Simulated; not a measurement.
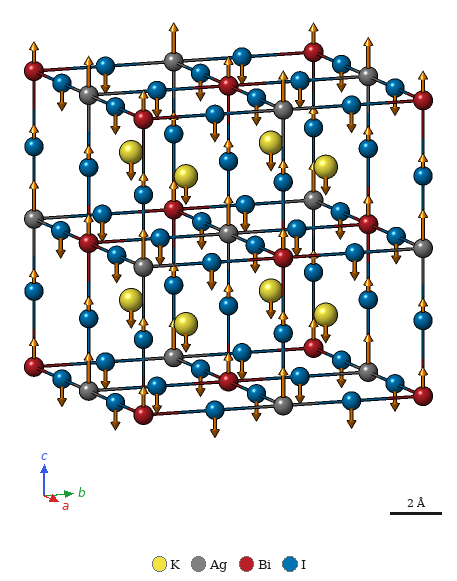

One vibrational mode of solid K2AgBiI6 at the zone centre. The orange arrows give the relative displacements of the atoms. Style: ball-and-stick. Shown: the conventional cell (4 times the calculation's cell), slightly off an axis. Lengths and directions refer to the drawn axes. Only the shorter bonds are drawn.

Computed with DFT PBEsol, scalar-relativistic, plane waves, PAW.

Input file:
```yaml
crystal:
  lattice:
    - [0.0, 5.9416080816, 5.9416080816]
    - [5.9416080816, 0.0, 5.9416080816]
    - [5.9416080816, 5.9416080816, 0.0]
  atoms:
    - { symbol: K, position: [0.75, 0.75, 0.75] }
    - { symbol: K, position: [0.25, 0.25, 0.25] }
    - { symbol: Ag, position: [0.5, 0.5, 0.5] }
    - { symbol: Bi, position: [0.0, 0.0, 0.0] }
    - { symbol: I, position: [0.7443369619, 0.2556630381, 0.2556630381] }
    - { symbol: I, position: [0.2556630381, 0.2556630381, 0.7443369619] }
    - { symbol: I, position: [0.2556630381, 0.7443369619, 0.7443369619] }
    - { symbol: I, position: [0.2556630381, 0.7443369619, 0.2556630381] }
    - { symbol: I, position: [0.7443369619, 0.2556630381, 0.7443369619] }
    - { symbol: I, position: [0.7443369619, 0.7443369619, 0.2556630381] }
basis:
  ecutwfc: 420
kpoints:
  mp_grid: { grid: [6, 6, 6] }
hamiltonian:
  xc: pbesol
scf:
  occupations: { method: gaussian, width: 0.05 }
output:
  eigenvalues: true
phonons:
  method: fd
  supercell: [1, 1, 1]
  amplitude: 0.02
  eigenvectors: true
  dielectric: false
```

Run as
```bash
dft run input.yaml --threads 2 --pin off --max-ram 5120MiB --backend cpu --events-out ev --progress --plain --runs-dir out
```

Frequencies are those without the non-analytic (LO–TO) term.

Q: Give the symmetry, activity and frequency of this mode.

A: This is the T₁u mode (triply degenerate; one member of the set is drawn) at 36 cm⁻¹, optical level 5 of 10, counted from below (3 lower levels are imaginary, so the structure is unstable), infrared-active by symmetry. All motion is along c; it mainly bends the I–K, Ag–I, Bi–I bonds; the kinetic energy is shared as I 54 %, Ag 21 %, Bi 20 %, K 5 %.

Time and hardware: the PBEsol phonon run behind this needed 6.2 min of wall time on 2 threads of Arm Neoverse V2, with a peak memory of 2.2 GiB. The host was shared, and the program was a development build.
